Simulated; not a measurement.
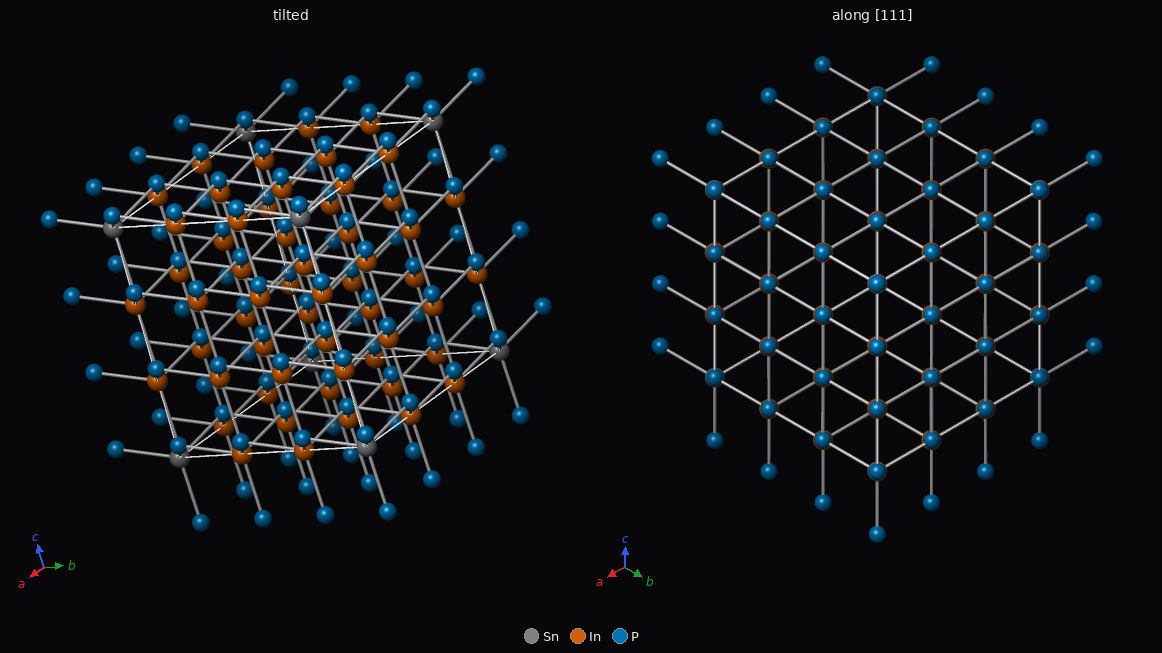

The image is a ball-and-stick drawing of a crystal, viewed slightly off an axis and along [111]. The parallelepiped is the simulation cell. A few atoms beyond the faces are included.

What is this?

Chemical formula In26SnP27. The space group is F-43m (No. 216); the lattice is face-centred cubic. In the cell are 26 In, 1 Sn, 27 P, which makes 1 formula unit. Sn bonds to four P in a tetrahedral arrangement. Each In atom has four P in a tetrahedral arrangement around it. Counting atoms within bonding range gives coordination numbers of P 4. The bonds build a three-dimensional framework.

It goes back to a structure as deposited in the Crystallography Open Database, repeated into a supercell with a point defect put in. The atoms were relaxed in a fixed cell with DFT, PBE, plane-wave PAW, scalar-relativistic.

At this level of theory the cell isn't at rest (compressed, at 4 GPa), so its distances can differ from those at equilibrium, the more so the softer the solid.

The run behind this (54 atoms in its input) took 63 s of wall time on 4 threads of Intel Xeon Platinum 8488C (Sapphire Rapids), with a peak memory of 6.4 GiB. The host was shared, and the program was a development build.
